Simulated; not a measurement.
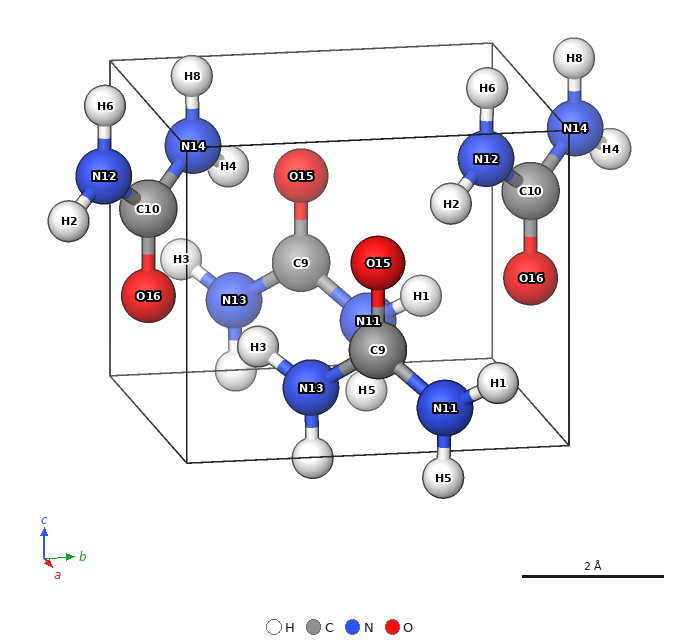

The structure as given in the input (ball-and-stick view of the cell of the calculation, seen slightly off an axis; atoms are numbered from 1 in the order of the input). An atom can appear more than once, as a periodic image.

Band-structure calculation of CH₄N₂O

- system: CH₄N₂O (16 atoms in the cell)
- method: DFT PBEsol, scalar-relativistic, plane waves, PAW, no spin polarisation

The structure derives from an entry of the Crystallography Open Database. Figures and captions count atoms from 1; the log counts them from 0 in places.

## Input file
```yaml
crystal:
  lattice:
    - [5.5569724799, 0.0, 0.0]
    - [0.0, 5.5569724799, 0.0]
    - [0.0, 0.0, 4.6147981287]
  atoms:
    - { symbol: H, position: [0.2612320374, 0.7612320374, 0.2840993454] }
    - { symbol: H, position: [0.7612320374, 0.7387679626, 0.7159006546] }
    - { symbol: H, position: [0.7387679626, 0.2387679626, 0.2840993454] }
    - { symbol: H, position: [0.2387679626, 0.2612320374, 0.7159006546] }
    - { symbol: H, position: [0.1421640082, 0.6421640082, 0.9572760594] }
    - { symbol: H, position: [0.6421640082, 0.8578359918, 0.0427239406] }
    - { symbol: H, position: [0.8578359918, 0.3578359918, 0.9572760594] }
    - { symbol: H, position: [0.3578359918, 0.1421640082, 0.0427239406] }
    - { symbol: C, position: [0.0, 0.5, 0.3309841086] }
    - { symbol: C, position: [0.5, 0.0, 0.6690158914] }
    - { symbol: "N", position: [0.145991109, 0.645991109, 0.1794407772] }
    - { symbol: "N", position: [0.645991109, 0.854008891, 0.8205592228] }
    - { symbol: "N", position: [0.854008891, 0.354008891, 0.1794407772] }
    - { symbol: "N", position: [0.354008891, 0.145991109, 0.8205592228] }
    - { symbol: O, position: [0.0, 0.5, 0.6068634001] }
    - { symbol: O, position: [0.5, 0.0, 0.3931365999] }
basis:
  ecutwfc: 420
kpoints:
  mp_grid: { grid: [4, 4, 6] }
  band_path:
    path:
      - [[0.0, 0.0, 0.0], [0.0, 0.5, 0.0], [0.5, 0.5, 0.0], [0.0, 0.0, 0.0], [0.0, 0.0, 0.5], [0.0, 0.5, 0.5], [0.5, 0.5, 0.5], [0.0, 0.0, 0.5]]
      - [[0.0, 0.5, 0.0], [0.0, 0.5, 0.5]]
      - [[0.5, 0.5, 0.0], [0.5, 0.5, 0.5]]
    npoints: 10
hamiltonian:
  xc: pbesol
scf:
  occupations: { method: gaussian, width: 0.02 }
  n_extra_bands: 40
output:
  forces: true
  stress: true
  eigenvalues: true
  populations: true
  dos: { projected: true, de: 0.02, nscf_kmesh: { grid: [6, 6, 9] } }
  bader: false
  write_density: true
  write_potential: true
  elf: true
  volumetric_format: npy
```

Run as:
```bash
dft run input.yaml --threads 4 --pin off --max-ram 10240MiB --backend cpu --events-out ev --progress --plain --runs-dir out
```

## Output
```
scf.n_extra_bands = 40 over 24 filled bands (N_el = 48.0): the run solves 64 bands
Engine: dft, x86_64-unknown-linux-gnu
Pseudopotentials: kind: paw
Pseudopotential: H, paw, valence charge 1, recommended cutoff 420 eV (normal), H.paw
Pseudopotential: C, paw, valence charge 4, recommended cutoff 420 eV (normal), C.paw
Pseudopotential: N, paw, valence charge 5, recommended cutoff 420 eV (normal), N.paw
Pseudopotential: O, paw, valence charge 6, recommended cutoff 420 eV (normal), O.paw
Functional definition: PBEsol
  exchange = pbesol_x
  correlation = pbesol_c
Crystal: 16 atoms, lattice volume = 142.505 Å³
Basis set: ecut = 420 eV, 2755 PW (Γ), exchange–correlation on 80×80×64 points (8 copies of the dense FFT grid, shifted against one another)
Bands: 64, of which v1, the nominal top of the filled ones, is band 24 counted from 1 (23 counted from 0)
Symmetry: 8 space group operations
Space group: P-421m (ITA 113), of the structure as read, at distance tolerance 5.2e-5 Å
k-points: 24 of 96 (time reversal used)
Non-local potential: H, projectors of the file, l = 0: 2, l = 1: 1
Non-local potential: C, projectors of the file, l = 0: 2, l = 1: 2, l = 2: 1
Non-local potential: N, projectors of the file, l = 0: 2, l = 1: 2, l = 2: 1
Non-local potential: O, projectors of the file, l = 0: 2, l = 1: 2, l = 2: 1
PAW form: soft (Blöchl's): semilocal exchange-correlation on the pseudo side does not see the compensation charge
PAW frozen core: C, regenerated for the run's functional, and the local potential with it (the file was generated under x = pbe(κ = 0.804, μ = 0.2195149727645171), c = pbe(β = 0.06672455060314922))
PAW frozen core: N, regenerated for the run's functional, and the local potential with it (the file was generated under x = pbe(κ = 0.804, μ = 0.2195149727645171), c = pbe(β = 0.06672455060314922))
PAW frozen core: O, regenerated for the run's functional, and the local potential with it (the file was generated under x = pbe(κ = 0.804, μ = 0.2195149727645171), c = pbe(β = 0.06672455060314922))
PAW one-centre angular grid: H, 110 points (default); XC on 64 Gauss nodes
PAW one-centre angular grid: C, 110 points (default); XC on 64 Gauss nodes
PAW one-centre angular grid: N, 110 points (default); XC on 64 Gauss nodes
PAW one-centre angular grid: O, 110 points (default); XC on 64 Gauss nodes
Initial density: superposition of atomic densities (neutral atoms: chi_scale 0, normalization atom), corrected by the library's trained network
Initial wavefunctions: pseudopotential atomic-orbital guess
Functional: x = pbesol(κ = 0.804, μ = 0.12345679012345678), c = pbesol(β = 0.046)
SCF iter   1: F=—  HF=-3258.505518 eV  |F-HF|=—  |Δ(HF+E_count)|=         —  Δρ=6.94e-3  dr2=5.13e-2  ethr=1.77e-3  ⟨swp⟩=6.0  Hψ=7592  notcnv=0  defer=261
preconditioner: auto → Resta (q_TF=auto, 2.276 Å⁻¹)  ε∞=1.9  [insulator: Δε(μ)=4.958 eV  Ē_g=22.477 eV  σ=0.020 eV  W_gap=1.00  n_scr=30 (ndim 8)  ℏωp=21.6 eV  f_vac=0.181  D(μ)=0.00/eV (n_scr^D=0)  ε∞_Penn≈1.9]
SCF iter   2: F=—  HF=-3258.492650 eV  |F-HF|=—  |Δ(HF+E_count)|=   1.29e-2  Δρ=2.45e-3  dr2=4.59e-3  ethr=1.07e-4  ⟨swp⟩=3.0  Hψ=2481  notcnv=0  defer=833
SCF iter   3: F=—  HF=-3258.492140 eV  |F-HF|=—  |Δ(HF+E_count)|=   5.10e-4  Δρ=1.04e-3  dr2=8.92e-4  ethr=9.55e-6  ⟨swp⟩=3.0  Hψ=1400  notcnv=0  defer=833
SCF iter   4: F=—  HF=-3258.492432 eV  |F-HF|=—  |Δ(HF+E_count)|=   2.92e-4  Δρ=2.89e-4  dr2=1.04e-4  ethr=1.86e-6  ⟨swp⟩=2.0  Hψ=1405  notcnv=0  defer=833
SCF iter   5: F=—  HF=-3258.492433 eV  |F-HF|=—  |Δ(HF+E_count)|=   1.22e-6  Δρ=9.54e-5  dr2=1.01e-5  ethr=2.16e-7  ⟨swp⟩=2.0  Hψ=1255  notcnv=0  defer=833
SCF iter   6: F=—  HF=-3258.492415 eV  |F-HF|=—  |Δ(HF+E_count)|=   1.82e-5  Δρ=3.52e-5  dr2=1.33e-6  ethr=2.09e-8  ⟨swp⟩=2.8  Hψ=1281  notcnv=0  defer=833
SCF iter   7: F=-3258.492419 eV  HF=-3258.492419 eV  |F-HF|=1.87e-7  |Δ(HF+E_count)|=   3.75e-6  Δρ=5.49e-6  dr2=5.76e-8  ethr=2.08e-10  ⟨swp⟩=15.8  Hψ=12001  notcnv=0
SCF 1 converged in 7 iterations: F = -3258.492419 eV  dr2 = 5.76e-8
  greatest PAW one-centre occupation: 0.866 electrons in one spin orbital (limit 2), on the O atom at site 15 (counted from 0), in its partial waves of l = 0
```

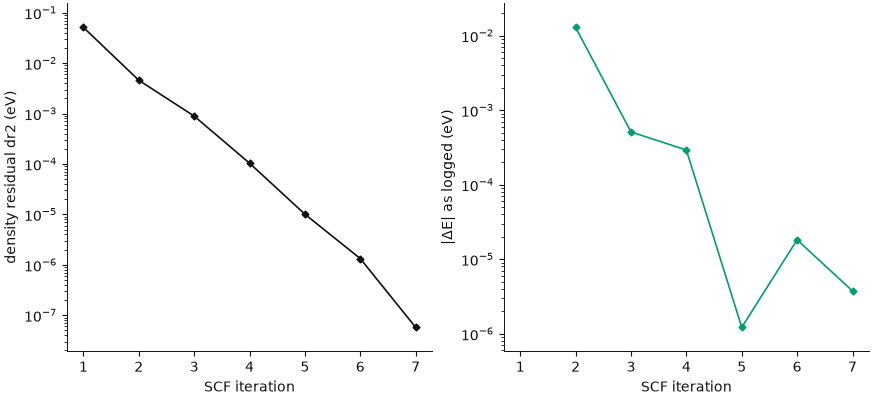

Convergence of the self-consistent field: density residual dr2 and size of the energy change against the SCF iteration. The residual falls at every step.

```
NSCF: frozen V_eff on 93 k-points
NSCF: frozen V_eff on 50 k-points
SCF converged after 7 iterations
Free energy (F): -3258.492419 eV
Harris-Foulkes:  -3258.492419 eV  (|F-HF|=1.87e-7)
Internal energy: -3258.492419 eV  (E = F + TS)
E sigma→0 (E₀):  -3258.492419 eV
Fermi energy:    2.858860 eV
--- Per-component energies (eV) ---
  E_band       = -363.685978
  E_kinetic    = 1169.562848
  E_local      = -3217.112174  (includes V_loc(G=0)·N_el)
  E_nonlocal   = 348.920305
  E_hartree    = 1099.893307
  E_xc         = -543.430819
  E_vxc        = -692.681661  (∫ρ·V_xc dr)
  E_paw        = -994.084593  (= ΣΔE_a)
  E_vpaw       = -172.161669  (= ΣTr[D̂ρ^β])
  E_aug_tail   = -0.004423  (compensation charges beyond the density's cutoff)
  E_ewald      = -1122.462044
  E_core_change = 0.225172  (= ΣΔE_core)
  E_smearing   = -0.000000  (= −TS)
  E_closure    = -0.000000  (closes the sum)
  Σ components = -3258.492419   (vs F -3258.492419, Δ=0.00e0)
--- Forces (eV/Å), atoms counted from 1 ---
  atom   1  H      0.00009443     0.00009443    -0.00029998
  atom   2  H      0.00009443    -0.00009443     0.00029998
  atom   3  H     -0.00009443    -0.00009443    -0.00029998
  atom   4  H     -0.00009443     0.00009443     0.00029998
  atom   5  H     -0.00072278    -0.00072278    -0.00070199
  atom   6  H     -0.00072278     0.00072278     0.00070199
  atom   7  H      0.00072278     0.00072278    -0.00070199
  atom   8  H      0.00072278    -0.00072278     0.00070199
  atom   9  C     -0.00000000     0.00000000    -0.00452789
  atom  10  C     -0.00000000    -0.00000000     0.00452789
  atom  11  N      0.00079143     0.00079143     0.00224381
  atom  12  N      0.00079143    -0.00079143    -0.00224381
  atom  13  N     -0.00079143    -0.00079143     0.00224381
  atom  14  N     -0.00079143     0.00079143    -0.00224381
  atom  15  O      0.00000000     0.00000000     0.00200942
  atom  16  O      0.00000000     0.00000000    -0.00200942
  max |Σ_I F_I| component: 2.69e-17 eV/Å
--- Stress (GPa, compression-positive) ---
        0.008059       0.000000       0.000000
        0.000000       0.008059      -0.000000
        0.000000      -0.000000      -0.005691
  P = ⅓ Tr σ = 0.0035 GPa (0.035 kbar)
--- Band table (eV; the first three rows and the last of 24) ---
  k-point 0: bands = ["-20.1450", "-19.9324", "-16.5572", "-16.5017", "-15.4295", "-15.4295", "-9.5334", "-8.7996", "-8.1713", "-7.1967", "-7.0835", "-7.0835", "-5.7576", "-5.7576", "-4.1605", "-4.1605", "-3.7148", "-3.2443", "-0.9712", "-0.9712", "-0.7885", "-0.3754", "-0.3754", "0.3477", "5.3701", "6.1083", "6.1083", "8.1501", "9.3883", "9.5588", "9.8260", "9.8260", "10.7830", "11.0824", "11.5638", "11.7071", "12.5669", "12.5669", "12.7073", "12.7073", "12.8548", "13.0530", "13.8195", "14.0813", "15.5382", "15.5382", "16.8677", "16.8677", "16.9150", "17.6812", "17.6812", "18.0441", "18.8033", "19.5522", "19.6319", "19.6433", "19.6433", "20.0706", "20.9330", "21.6509", "21.6509", "22.5468", "22.5468", "22.9420"]
  k-point 1: bands = ["-20.1091", "-19.9083", "-16.7292", "-16.5056", "-15.4203", "-15.4203", "-9.3992", "-8.7483", "-7.9295", "-7.1720", "-7.1720", "-7.0701", "-5.7450", "-5.7450", "-4.1579", "-4.1579", "-4.0187", "-3.5798", "-0.8276", "-0.8276", "-0.7378", "-0.4010", "-0.4010", "0.3018", "5.6339", "6.2193", "6.2193", "8.3402", "9.2053", "9.3541", "9.7272", "9.7272", "10.0001", "11.0054", "11.6675", "11.8482", "12.1553", "12.1553", "12.6965", "12.9968", "12.9968", "13.6913", "13.9434", "15.3586", "15.4699", "15.4699", "16.5249", "16.5249", "16.6656", "18.0654", "18.0654", "18.1394", "18.6838", "18.9488", "19.5109", "19.5109", "19.6286", "19.9934", "20.8116", "21.6375", "21.6375", "22.4856", "23.2923", "23.2923"]
  k-point 2: bands = ["-20.0314", "-19.8588", "-16.9775", "-16.6059", "-15.4017", "-15.4017", "-9.1316", "-8.7100", "-7.3447", "-7.3447", "-7.2339", "-6.6832", "-5.6956", "-5.6956", "-4.7439", "-4.3915", "-4.1832", "-4.1832", "-0.6603", "-0.6603", "-0.6177", "-0.3123", "-0.3123", "0.1917", "6.2126", "6.4357", "6.4357", "8.0089", "8.8471", "9.2743", "9.5761", "9.5761", "9.8604", "11.0448", "11.1683", "11.6676", "11.6676", "12.0209", "12.8701", "12.8701", "13.2260", "13.7086", "14.7923", "15.6632", "15.6632", "16.3232", "16.8360", "16.8360", "17.3190", "17.7045", "17.7070", "17.7070", "18.1662", "18.9374", "19.5222", "19.5222", "19.6251", "19.8310", "21.6253", "21.7807", "21.7807", "22.1442", "22.7926", "23.3531"]
  k-point 23: bands = ["-19.9113", "-19.9113", "-16.8729", "-16.8729", "-15.4099", "-15.4099", "-8.8291", "-8.8291", "-7.4662", "-7.4662", "-6.4966", "-6.4966", "-5.7061", "-5.7061", "-5.1107", "-5.1107", "-4.2048", "-4.2048", "-0.7570", "-0.7570", "-0.1968", "-0.1968", "0.1058", "0.1058", "6.3362", "6.3362", "8.2126", "8.2126", "8.6598", "8.6598", "9.2461", "9.2461", "9.5475", "9.5475", "11.8475", "11.8475", "12.0409", "12.0409", "13.2026", "13.2026", "13.5726", "13.5726", "13.8526", "13.8526", "13.9875", "13.9875", "16.5238", "16.5238", "18.0730", "18.0730", "18.6790", "18.6790", "19.1410", "19.1410", "19.4378", "19.4378", "20.6051", "20.6051", "20.9717", "20.9717", "22.8156", "22.8156", "23.6056", "23.6056"]
--- Löwdin populations: 16 sites ---
  site symbol       q [e]
     0      H      0.6801
     1      H      0.6801
     2      H      0.6801
     3      H      0.6801
     4      H      0.6821
     5      H      0.6821
     6      H      0.6821
     7      H      0.6821
     8      C      3.4836
     9      C      3.4836
    10      N      5.4781
    11      N      5.4781
    12      N      5.4781
    13      N      5.4781
    14      O      6.5488
    15      O      6.5488
  spilling = 0.011967 (of n_electrons = 48.000000)
```

## File populations.tsv
```
# site	symbol	l	j	q
# orbitals = lowdin
# n_electrons = 48.000000
# spilling = 0.011967
0	H	0_1S	-	0.680084
1	H	0_1S	-	0.680084
2	H	0_1S	-	0.680084
3	H	0_1S	-	0.680084
4	H	0_1S	-	0.682068
5	H	0_1S	-	0.682068
6	H	0_1S	-	0.682068
7	H	0_1S	-	0.682068
8	C	0_2S	-	0.833682
8	C	1_2P	-	2.649882
9	C	0_2S	-	0.833682
9	C	1_2P	-	2.649882
10	N	0_2S	-	1.215389
10	N	1_2P	-	4.262691
11	N	0_2S	-	1.215389
11	N	1_2P	-	4.262691
12	N	0_2S	-	1.215389
12	N	1_2P	-	4.262691
13	N	0_2S	-	1.215389
13	N	1_2P	-	4.262691
14	O	0_2S	-	1.664949
14	O	1_2P	-	4.883807
15	O	0_2S	-	1.664949
15	O	1_2P	-	4.883807
```

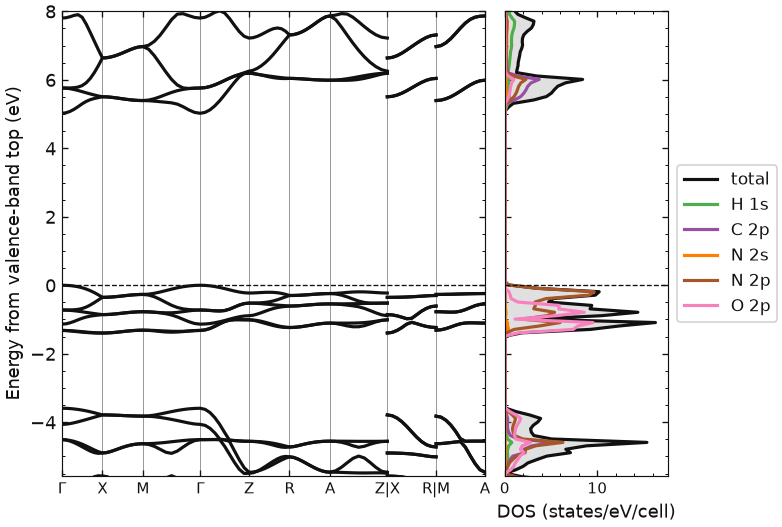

Band structure along Γ–X–M–Γ–Z–R–A–Z|X–R|M–A and density of states (projected on Löwdin-orthogonalised atomic shells), with energies from the valence-band top. There is a gap of 5.02 eV on this path, direct, at Γ.

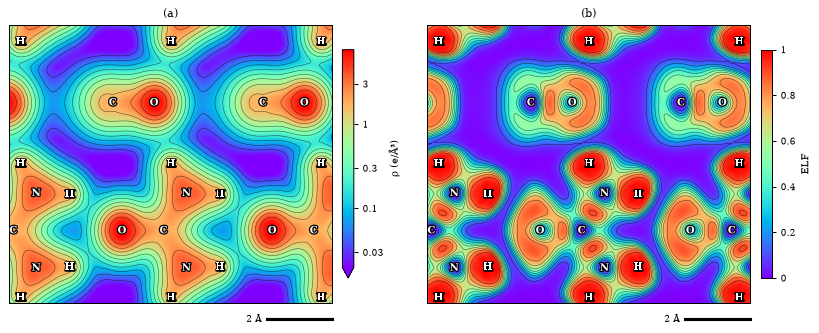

(a) valence pseudo-density; (b) electron localisation function on the (110) plane of the conventional cell. Atoms in the plane: H, C, N and O. N–H (1.03 Å): ρ at the midpoint is about 2.9 e/Å³; the ELF climbs to about 1 towards the hydrogen, as it does in any bond to H (a covalent bond by its length). C–N (1.34 Å): ρ is about 2.5 e/Å³ halfway; the ELF peaks at about 0.90 between the atoms (localised, shared-pair bonding). Away from the nuclei the density in this plane falls to 0.01 e/Å³ at its lowest. The fields are those of the smooth PAW valence density.

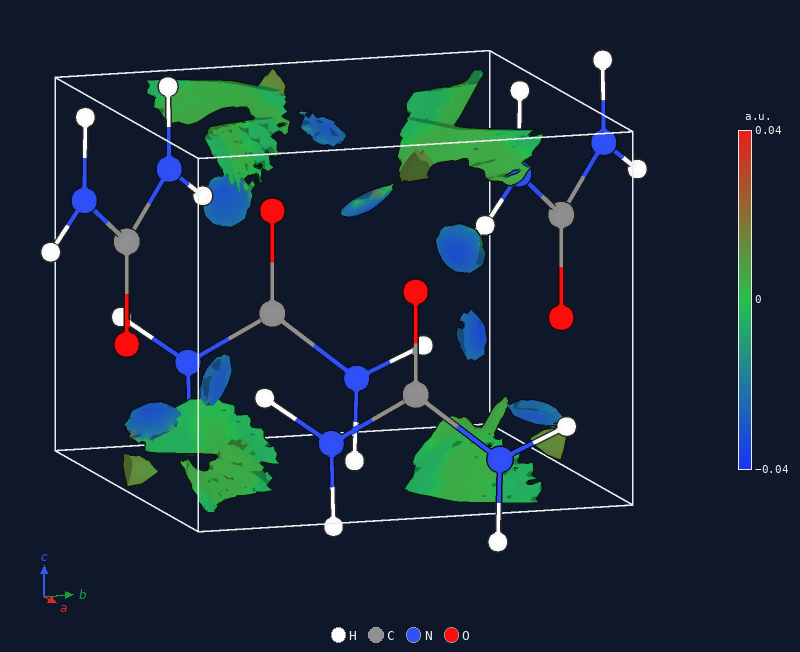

Non-covalent interaction (NCI) plot: the surface where the reduced density gradient is 0.5, for densities under 0.05 a.u., coloured by sign(λ₂)ρ; seen slightly off an axis. The outline is the cell set on symmetry axes. H···O (2.0 Å): a hydrogen bond (blue, attractive) (×4); H···O (1.9 Å): a hydrogen bond (blue, attractive) (×4); between H and N on one side and H and N on the other: a weak, van der Waals-like contact (green) (×2); between N and H on one side and N and H on the other: a weak, van der Waals-like contact (green) (×4).

## Key numbers

| quantity | value |
| --- | --- |
| outcome | converged |
| space group (tolerance 0.01 Å) | P-42₁m (113) |
| electrons treated | 48 |
| free energy | −3258.4924 eV |
| Fermi energy | 2.859 eV |
| gap on the k-point mesh | 5.02 eV |
| gap on the band path | 5.02 eV |
| pressure | 0.00 GPa |
| largest force (length of the vector) | 0.005 eV/Å |
| hardware | 4 threads of AMD EPYC (Zen 4), 64 GiB of memory available, shared host |
| wall time | 17 s (CPU time 64 s) |
| peak memory | 0.88 GiB |
